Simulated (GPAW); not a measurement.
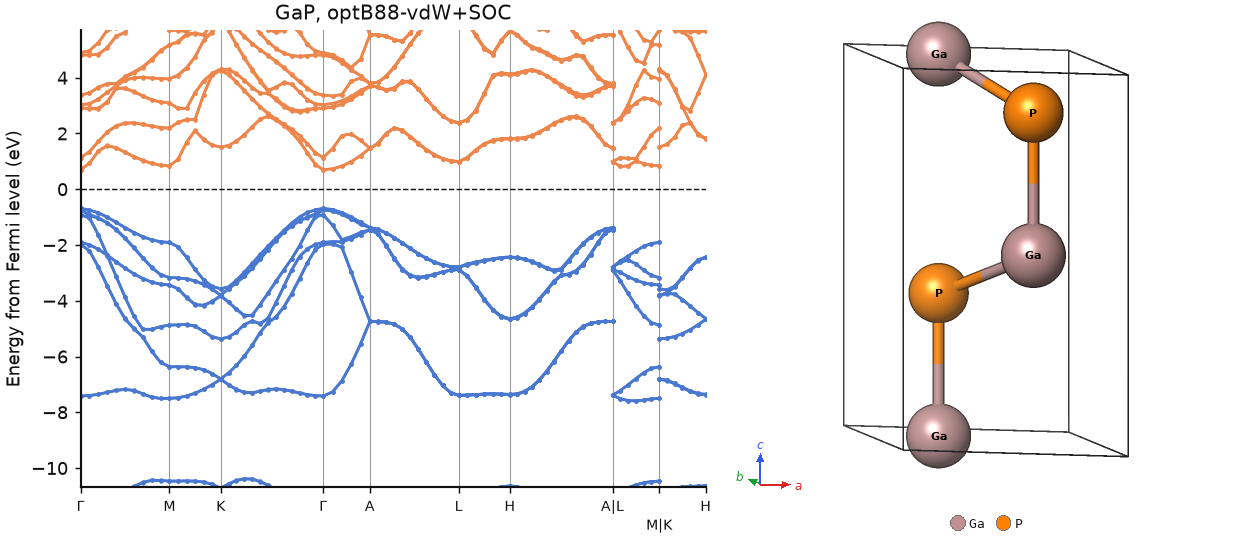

Band structure, beside the structure. Energies are counted from the Fermi level.

Structure: wurtzite GaP, space group P6_3mc (No. 186), 4 atoms in the cell; a = 3.842 Å, c = 6.333 Å (hexagonal axes).

Method: optB88-vdW, GPAW PAW data sets (gpaw-data 1.2.1), spin-orbit coupling, no magnetisation, 6×6×3 k mesh, 600 eV cutoff, Fermi-Dirac smearing of 0.05 eV (GPAW).

**Read off the fundamental gap and say whether it is direct.**

The bands leave a gap. The gap along this path is 1.39 eV and direct: both edges lie at Γ.

**How much do the top valence band and the lowest conduction band disperse along the path?**

The top valence band spans 2.9 eV and the lowest conduction band 1.9 eV.

**What are the direct gaps at M, H and L?**

The direct gaps are 2.75 eV at M, 4.24 eV at H and 3.78 eV at L.

Spin-orbit coupling was added after a scalar SCF, so levels and gaps hold it while energy, forces, pressure and moments don't. This program's spin-orbit splittings come out too wide for heavy elements. The PAW data sets were made with another functional. LDA, GGA and most meta-GGA functionals understate gaps. The usual form of GaP is zincblende. The potentials hold the d shell of Ga in the core, which widens gaps.

Timing: the optB88-vdW band structure behind this (4 atoms in its input) took 77 s on one thread of Arm Neoverse V1. The host was shared, so the time is rough.
